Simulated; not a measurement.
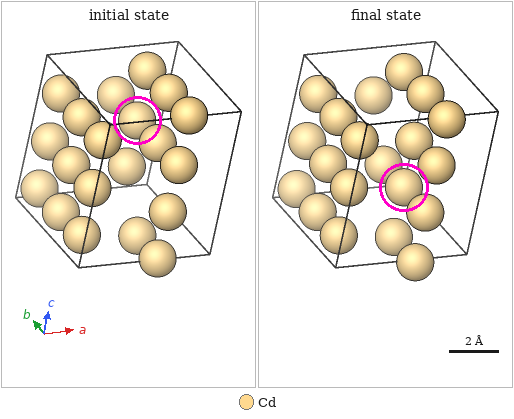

The two relaxed end points of a path for a defect cell of composition Cd with a Cd vacancy (17 atoms in the cell). A spheres-only model of the reduced simulation cell (origin moved), seen slightly off an axis. The moving atom is ringed, with any periodic copies. Lengths and directions refer to the drawn axes.

Computed with DFT, PAW plane waves, PBE.

Input
```yaml
crystal:
  lattice:
    - [8.92864408, 7.79e-06, 0.0]
    - [4.46431529, 7.73243649, 0.0]
    - [0.0, 0.0, 5.61264]
  atoms:
    - { symbol: Cd, position: [0.22191098, 0.22112697, 0.25461447] }
    - { symbol: Cd, position: [0.10850207, 0.1139882, 0.75012397] }
    - { symbol: Cd, position: [0.22028342, 0.55856133, 0.25396778] }
    - { symbol: Cd, position: [0.11276967, 0.44466485, 0.74806459] }
    - { symbol: Cd, position: [0.2148042, 0.89420088, 0.24798505] }
    - { symbol: Cd, position: [0.10987216, 0.78081058, 0.74969441] }
    - { symbol: Cd, position: [0.55662377, 0.2219949, 0.25114019] }
    - { symbol: Cd, position: [0.44589169, 0.11145545, 0.75438349] }
    - { symbol: Cd, position: [0.55216888, 0.55801378, 0.25231659] }
    - { symbol: Cd, position: [0.44054059, 0.4467909, 0.74977244] }
    - { symbol: Cd, position: [0.55608587, 0.88683699, 0.24480603] }
    - { symbol: Cd, position: [0.44586897, 0.778678, 0.74878072] }
    - { symbol: Cd, position: [0.77805364, 0.11471138, 0.74676261] }
    - { symbol: Cd, position: [0.88816457, 0.55597764, 0.24625883] }
    - { symbol: Cd, position: [0.78054318, 0.44656948, 0.74864227] }
    - { symbol: Cd, position: [0.88963282, 0.88879163, 0.25453308] }
    - { symbol: Cd, position: [0.77505536, 0.78109111, 0.75173762] }
kpoints:
  mp_grid: { grid: [2, 2, 3] }
magnetization:
  spin_polarized: false
scf:
  occupations: { method: fermi_dirac, width: 0.05 }
hamiltonian:
  pseudopotentials: { kind: paw }
  xc: pbe
basis:
  ecutwfc: 420
neb:
  images: 3
  relax_end_points: true
  climbing: true
  f_tol: 0.05
  max_iterations: 40
  order_check: false
  final_atoms:
    - { symbol: Cd, position: [0.22191098, 0.22112697, 0.25461447] }
    - { symbol: Cd, position: [0.10850207, 0.1139882, 0.75012397] }
    - { symbol: Cd, position: [0.22028342, 0.55856133, 0.25396778] }
    - { symbol: Cd, position: [0.11276967, 0.44466485, 0.74806459] }
    - { symbol: Cd, position: [-0.1106328, 1.22143934, 0.25366585] }
    - { symbol: Cd, position: [0.10987216, 0.78081058, 0.74969441] }
    - { symbol: Cd, position: [0.55662377, 0.2219949, 0.25114019] }
    - { symbol: Cd, position: [0.44589169, 0.11145545, 0.75438349] }
    - { symbol: Cd, position: [0.55216888, 0.55801378, 0.25231659] }
    - { symbol: Cd, position: [0.44054059, 0.4467909, 0.74977244] }
    - { symbol: Cd, position: [0.55608587, 0.88683699, 0.24480603] }
    - { symbol: Cd, position: [0.44586897, 0.778678, 0.74878072] }
    - { symbol: Cd, position: [0.77805364, 0.11471138, 0.74676261] }
    - { symbol: Cd, position: [0.88816457, 0.55597764, 0.24625883] }
    - { symbol: Cd, position: [0.78054318, 0.44656948, 0.74864227] }
    - { symbol: Cd, position: [0.88963282, 0.88879163, 0.25453308] }
    - { symbol: Cd, position: [0.77505536, 0.78109111, 0.75173762] }
```

Command:
```bash
dft run input.yaml --threads 4 --pin off --max-ram 8192MiB --backend cpu --events-out ev --progress --plain --runs-dir out
```

### What barrier does the band find between them, and by what path?

The barrier is about 0.278 eV in both directions, with image 2 at the top; the ends have the same energy. It is a vacancy jump: a nearby atom moves into the empty site and leaves its own site empty. A Cd atom travels furthest, 2.80 Å from end to end, along [0 −1 −1], on a path that bends up to 0.11 Å away from the straight line. At the highest image its nearest neighbour (Cd) is 2.80 Å away, against 2.88 Å at the start, and the surrounding atoms stand up to 0.39 Å off the mean of their end positions. The band converged in 5 iterations, with a climbing image at the top.

Energies of the converged images:

```csv
image,path (Å),E (eV)
0,0.00,0.000
1,0.77,0.137
2,1.54,0.278
3,2.31,0.136
4,3.08,0.000
```

The geometry at the top of the path:

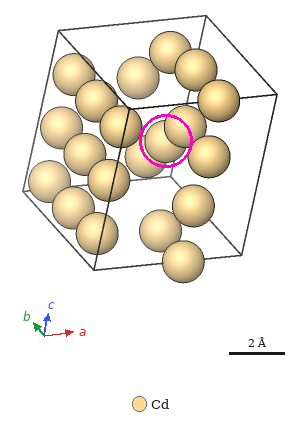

Limits of the set-up: the k-point mesh may be coarse for a cell with partly filled bands; the periodic images lie only 5.6 Å apart, so the values are limited by the cell's size.

The run behind this (17 atoms in its input) needed 2.7 min of wall time on 4 threads of Intel Xeon 6975P-C (Granite Rapids), with a peak memory of 3 GiB. The host was shared, so the time is rough. The program was a development build.
